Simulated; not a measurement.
Al

Input file:

```
crystal:
  lattice:
    - [2.2294185658, 1.2871554091, 1.8571999622]
    - [-2.2294185658, 1.2871554091, 1.8571999622]
    - [0.0, -2.5743108182, 1.8571999622]
  atoms:
    - { symbol: Al, position: [0.2499967672, 0.2499967672, 0.2499967672] }
    - { symbol: Al, position: [0.7500032328, 0.7500032328, 0.7500032328] }
basis:
  ecutwfc: 500
kpoints:
  mp_grid: { grid: [12, 12, 12] }
hamiltonian:
  xc: r2scan
scf:
  occupations: { method: gaussian, width: 0.1 }
output:
  forces: true
  stress: true
  eigenvalues: true
  write_density: true
  write_potential: true
  elf: true
  volumetric_format: npy
relax:
  adjacent_minimum: "off"
  f_tol: 0.025
  max_steps: 70
  cell: { stress_tol: 0.12 }
```

Launched as:

```sh
dft run input.yaml --threads 2 --pin off --max-ram 5120MiB --backend cpu --events-out ev --progress --plain --runs-dir out
```

Below, planes, directions and counts refer to the conventional cell (a = 3.19 Å, b = 3.19 Å, c = 3.19 Å, α = 90.09°, β = 90.09°, γ = 89.91°).

The fields are those of the relaxed geometry.

Space group Im-3m; a cell that goes back to a database of computed crystals (as listed there, or changed since), not necessarily the ambient phase.

Level of theory: DFT r2SCAN, scalar-relativistic, plane waves, PAW.

The density is the valence pseudo-density of a PAW calculation; it isn't the true density close to the nuclei.

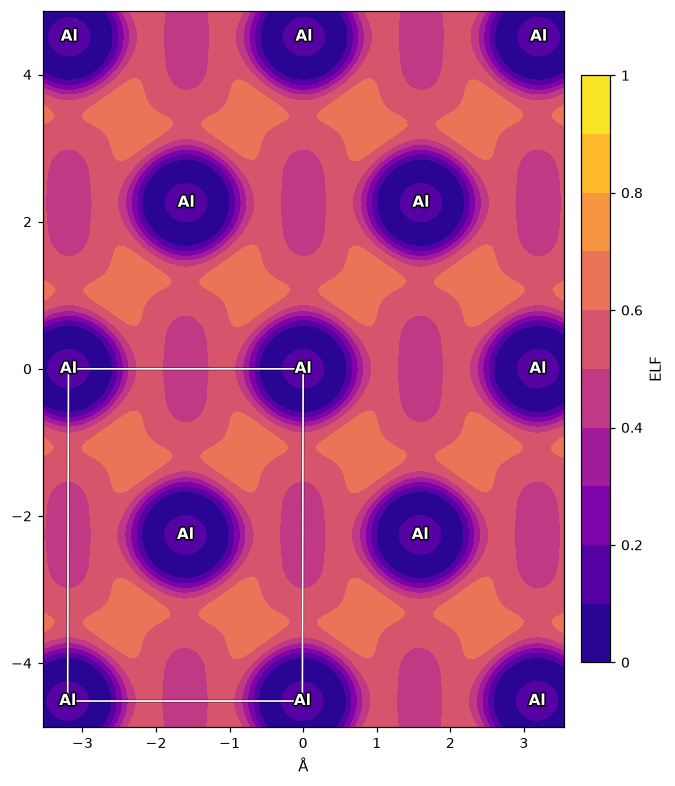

Figure 1. ELF on the (101) plane of the conventional cell.

Q: Describe what can be read from this map.

A:
- Atoms in the plane: Al.
- Al–Al (2.77 Å): the ELF peaks at about 0.65 between the atoms.

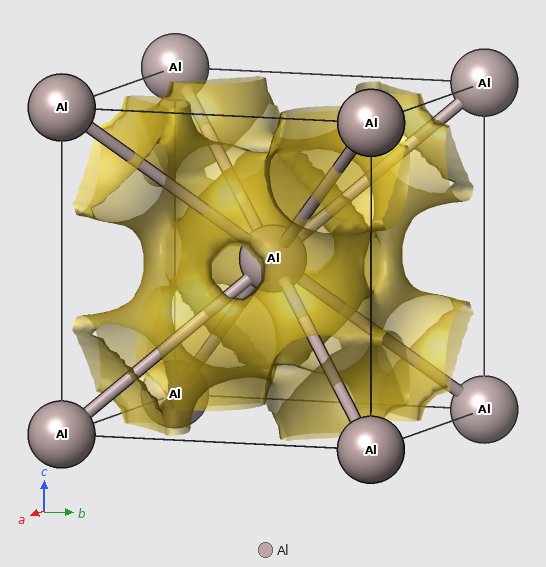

Figure 2. Isosurface of the ELF at 0.55 (yellow), seen slightly off an axis. Core shells and regions of very low density are left out. Sticks mark near contacts.

Q: Where are the electrons localised?

A: At this value the surface marks out one network that runs through the whole crystal, counted in one cell of 2 atoms. Regions shared between cells count once. There are no localised bonds or lone pairs at this value.


Al–Al (2.76 Å): the ELF peaks at about 0.65 between the atoms.

Q: Does the calculation make it a metal, or give it a gap?

A: It is metallic or semimetallic at this level of theory: no gap opens.

The r2SCAN cell relaxation behind this (2 atoms in its input) took 9.3 s of wall time on 2 threads of Intel Xeon Platinum 8581C (Emerald Rapids), with a peak memory of 0.49 GiB. The host was shared, and the program was a development build.
